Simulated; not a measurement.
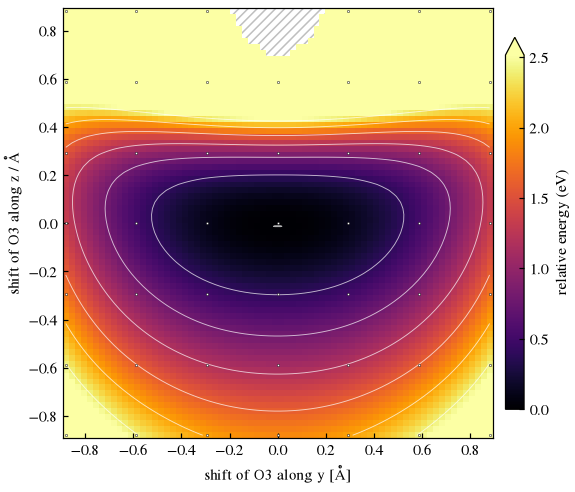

Energy landscape of SnO₂ (I4_1/amd, No. 141; 6 atoms in the cell). 
- One atom moved over a plane, all else fixed (x along [1 0 0], y along [0 1 0], z along [0 0 1] of the conventional cell).
- Coordinates scanned: (1) shift of O3 along y; (2) shift of O3 along z.
- Nothing is relaxed (all other atoms fixed).
- The grid has 7 × 7 points; 27 points were computed and 21 follow by symmetry. At 1 point there is no value (left out of the scan, as a rule where atoms come close).
- Energies: eV per cell, counted from the lowest grid point.
- The band gap closes in part of the range.
- Method: DFT PBE, scalar-relativistic, plane waves, PAW. Settings: cutoff 420 eV, k-mesh 10×10×10, gaussian smearing 0.05 eV, no spin polarisation.

In the figure: a smooth colour map with a few white contour lines, dots at the grid points, one colour for all values above the top of the scale, hatched blanks where no value was computed. Between grid points the surface is interpolated. 

> Summarise what can be read from the map.

The lowest grid point is at shift of O3 along y = 0.00 Å, shift of O3 along z = 0.00 Å. No other kind of well shows on this grid. The highest grid point, shift of O3 along y = −0.29 Å, shift of O3 along z = 0.88 Å, lies 22.0 eV above the lowest. Near the minimum the curvatures are about 2.5 and 13 eV/Å² along the soft and the stiff direction.

The values on the grid:

| shift of O3 along z ↓, shift of O3 along y → | −0.88 | −0.59 | −0.29 | 0.00 | 0.29 | 0.59 | 0.88 |
| --- | --- | --- | --- | --- | --- | --- | --- |
| 0.88 | 8.9 | 15.0 | 22.0 | – | 22.0 | 15.0 | 8.9 |
| 0.59 | 3.3 | 4.3 | 5.7 | 6.4 | 5.7 | 4.3 | 3.3 |
| 0.29 | 1.5 | 1.0 | 0.9 | 0.9 | 0.9 | 1.0 | 1.5 |
| 0.00 | 1.3 | 0.5 | 0.1 | 0.0 | 0.1 | 0.5 | 1.3 |
| −0.29 | 1.7 | 0.9 | 0.5 | 0.4 | 0.5 | 0.9 | 1.7 |
| −0.59 | 2.4 | 1.6 | 1.2 | 1.1 | 1.2 | 1.6 | 2.4 |
| −0.88 | 3.2 | 2.4 | 2.0 | 1.9 | 2.0 | 2.4 | 3.2 |

The whole map (27 points run) took 38 min on 2 threads of Arm Neoverse N1 (shared host).

PAW datasets: the set soft_1.
